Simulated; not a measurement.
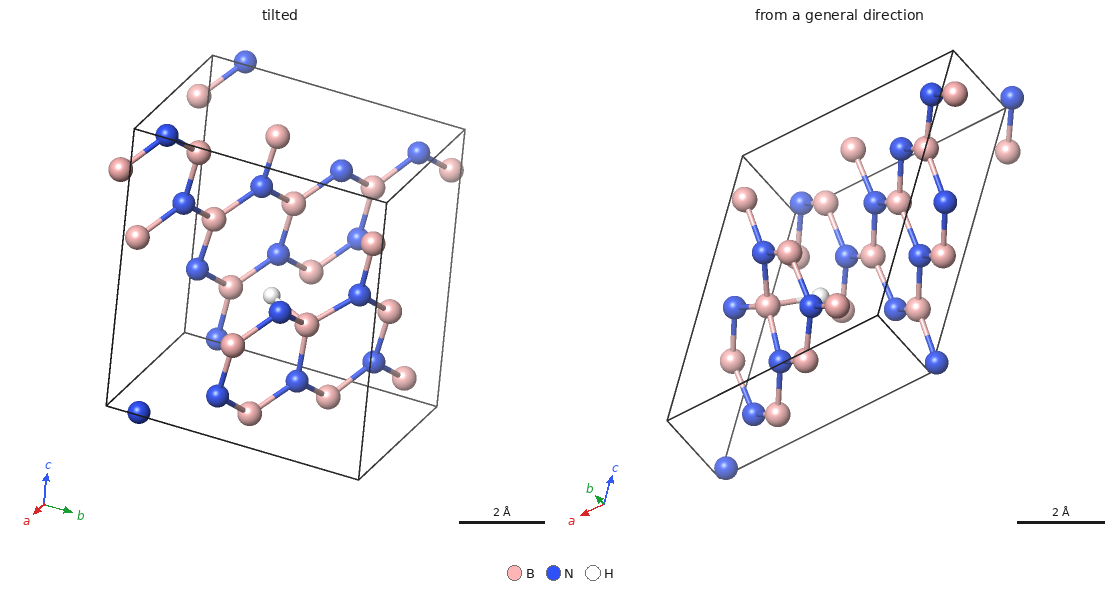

Shown here is a ball-and-stick view of the crystal, taken slightly off an axis and from a general direction. The edges of the supercell are marked. The host is BN, in a cell of 24 sites, and the cell is neutral.

Q: What defect is present?

A: An interstitial hydrogen atom. It is bonded to one B at about 1.3 Å.

Setup: DFT PBE+D3(BJ), scalar-relativistic, plane waves, PAW; plane waves up to 420 eV, a 2×2×2 mesh of k-points, Gaussian smearing of 0.01 eV, collinear spins.

Q: Is the defect spin-polarised?

A: Yes, a net moment of 1.0 μB per cell in this solution.

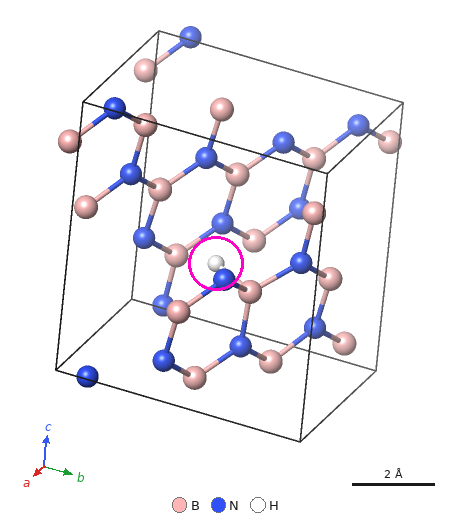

The same cell with a ring at the defect's site.

The atoms were relaxed in the host's cell with DFT PBE+D3(BJ), scalar-relativistic, plane waves, PAW.

The PBE+D3(BJ) relaxation behind this (25 atoms in its input) took 58 s of wall time on 4 threads of Intel Xeon Platinum 8375C (Ice Lake), with a peak memory of 0.72 GiB. The machine was shared, so the time is rough. The program was a development build.
